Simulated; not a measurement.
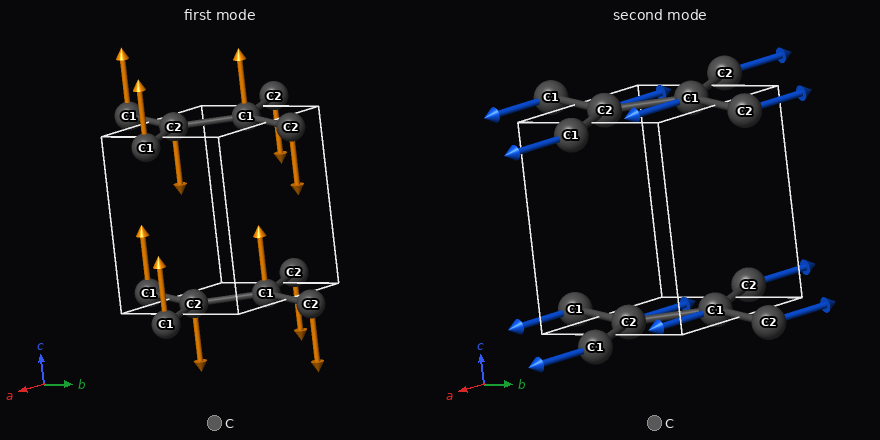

The system is C (P6/mmm, No. 191; 2 atoms in the cell); the picture shows the reference structure; its two panels give the patterns of the first and the second mode as arrows. 
- The energy is mapped over two normal modes frozen in (zone-centre modes of the 2-atom cell of this scan).
- First axis: amplitude of mode 4 (872 cm⁻¹), largest displacement. Second axis: amplitude of mode 5 (1567 cm⁻¹), largest displacement.
- Nothing is relaxed (the cell and all other modes fixed).
- The scan uses a 7 × 7 grid; 16 points were computed and 33 follow by symmetry.
- Points are written as (first, second).
- All energies are given in eV per cell relative to the lowest grid point.
- The calculation used DFT PBE+D3(BJ), scalar-relativistic, plane waves, PAW. Settings: cutoff 520 eV, k-mesh 21×21×12 in the order of the run's cell vectors, gaussian smearing 0.15 eV, no spin polarisation.

Its coordinates:

```yaml
crystal:
  lattice:
    - [2.46466, 0.00000, 0.00000]
    - [-1.23233, 2.13446, 0.00000]
    - [0.00000, 0.00000, 3.57197]
  atoms:
    - { symbol: C, position: [0.33333, 0.66667, 0.00000] }
    - { symbol: C, position: [0.66667, 0.33333, 0.00000] }
```

Range: amplitude of mode 4 (872 cm⁻¹), largest displacement from −0.094 to 0.094 Å; amplitude of mode 5 (1567 cm⁻¹), largest displacement from −0.06 to 0.06 Å.

What landscape does the calculation give?

The lowest grid point is at (0.000 Å, 0.00 Å). It is the only kind of minimum in the scanned range. The highest grid point, (−0.094 Å, −0.06 Å), lies 0.657 eV above the lowest.

```tsv
second ↓, first →	−0.094	−0.063	−0.031	0.000	0.031	0.063	0.094
0.06	0.657	0.507	0.417	0.387	0.417	0.507	0.657
0.04	0.458	0.299	0.204	0.172	0.204	0.299	0.458
0.02	0.338	0.174	0.076	0.043	0.076	0.174	0.338
0.00	0.298	0.132	0.033	0.000	0.033	0.132	0.298
−0.02	0.338	0.174	0.076	0.043	0.076	0.174	0.338
−0.04	0.458	0.299	0.204	0.172	0.204	0.299	0.458
−0.06	0.657	0.507	0.417	0.387	0.417	0.507	0.657
```

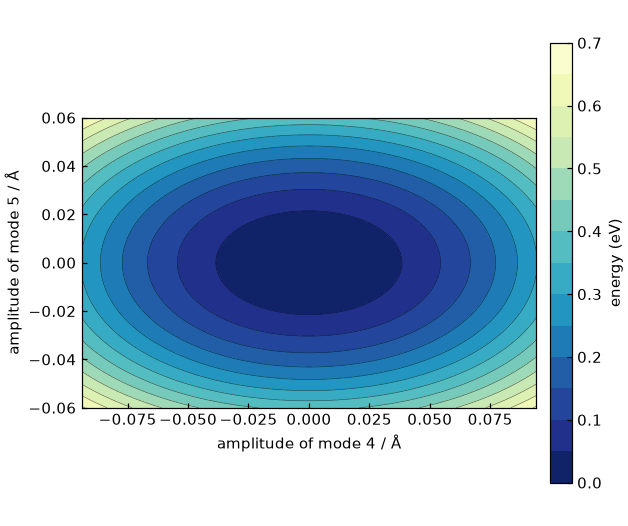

In the figure: filled contours. Between grid points the surface is interpolated.

Each point was launched as `dft run input.yaml --threads 1 --pin off --max-ram 2048MiB --backend cpu --events-out ev --progress --plain --runs-dir out`. The whole map (16 points run) took 13 min on 1 thread of Arm Neoverse N1, with other jobs on the host.

PAW datasets: the set soft_1.
